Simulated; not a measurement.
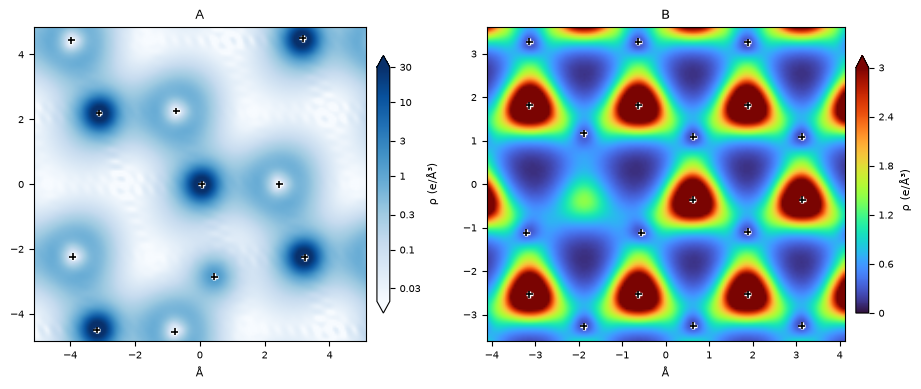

The valence electron density of 2 systems, each on a plane through atoms (crosses mark nuclei in the plane).

Theory: DFT PBE, scalar-relativistic, plane waves, PAW.

System 1: B₁₉N₁₈ (cell charge +3, with a compensating background) (cell with a defect), the (001) plane of the calculation cell. 

```yaml
crystal:
  lattice:
    - [3.76827, -6.52684, 0.00000]
    - [-7.53654, 0.00000, 0.00000]
    - [0.00000, 0.00000, -8.34316]
  atoms:
    - { symbol: B, position: [0.48216, 0.61894, 0.79383] }
    - { symbol: B, position: [0.15412, 0.62983, 0.79541] }
    - { symbol: B, position: [0.81516, 0.61892, 0.79380] }
    - { symbol: B, position: [0.48349, 0.28860, 0.78845] }
    - { symbol: B, position: [0.15645, 0.29713, 0.77211] }
    - { symbol: B, position: [0.81906, 0.29713, 0.77208] }
    - { symbol: B, position: [0.48559, 0.96495, 0.82033] }
    - { symbol: B, position: [0.15776, 0.96493, 0.82031] }
    - { symbol: B, position: [0.82681, 0.97525, 0.76869] }
    - { symbol: B, position: [0.52907, 0.37933, 0.21209] }
    - { symbol: B, position: [0.19575, 0.38111, 0.21877] }
    - { symbol: B, position: [0.86417, 0.38111, 0.21880] }
    - { symbol: B, position: [0.52876, 0.04743, 0.21293] }
    - { symbol: B, position: [0.19748, 0.04743, 0.21290] }
    - { symbol: B, position: [0.86911, 0.05940, 0.19353] }
    - { symbol: B, position: [0.51802, 0.70801, 0.19548] }
    - { symbol: B, position: [0.19560, 0.71239, 0.22081] }
    - { symbol: B, position: [0.86880, 0.70802, 0.19542] }
    - { symbol: N, position: [0.41863, 0.49168, 0.20992] }
    - { symbol: N, position: [0.08504, 0.49129, 0.22229] }
    - { symbol: N, position: [0.75186, 0.49169, 0.20990] }
    - { symbol: N, position: [0.41845, 0.15809, 0.21594] }
    - { symbol: N, position: [0.08481, 0.15770, 0.20832] }
    - { symbol: N, position: [0.75169, 0.15769, 0.20836] }
    - { symbol: N, position: [0.41872, 0.82469, 0.21176] }
    - { symbol: N, position: [0.08477, 0.82468, 0.21172] }
    - { symbol: N, position: [0.75040, 0.82202, 0.13875] }
    - { symbol: N, position: [0.59584, 0.51330, 0.78653] }
    - { symbol: N, position: [0.26603, 0.51949, 0.78281] }
    - { symbol: N, position: [0.93188, 0.51950, 0.78277] }
    - { symbol: N, position: [0.59826, 0.18136, 0.79373] }
    - { symbol: N, position: [0.26147, 0.18136, 0.79376] }
    - { symbol: N, position: [0.93304, 0.18771, 0.75329] }
    - { symbol: N, position: [0.61037, 0.85189, 0.83375] }
    - { symbol: N, position: [0.26455, 0.85068, 0.82052] }
    - { symbol: N, position: [0.91993, 0.85189, 0.83371] }
    - { symbol: B, position: [0.75597, 0.83335, 0.96350] }
```

System 2: Al₈Ga₈P₁₆H (cell with a defect), the (001) plane of the calculation cell. Spin-polarised.

### Match each panel to its system.

Panel A is system 2, Al₈Ga₈P₁₆H: the plane holds Ga, P and H. Ga–P (2.40 Å): ρ at the midpoint is about 0.51 e/Å³. Panel B is system 1, B₁₉N₁₈: the plane holds B and N. B–N (1.42 Å): ρ at the midpoint is about 1.9 e/Å³.

Cost: of two timed runs behind this (PBE relaxation; inputs of 33 to 37 atoms), the shorter took 1.7 min of wall time and the longer 4.9 min, on 4 threads of Arm Neoverse V2 or Intel Xeon 6975P-C (Granite Rapids). Launch command: `dft run input.yaml --threads 4 --pin off --max-ram 10240MiB --backend cpu --events-out ev --progress --plain --runs-dir out`. The hosts were shared, and the program was a development build.
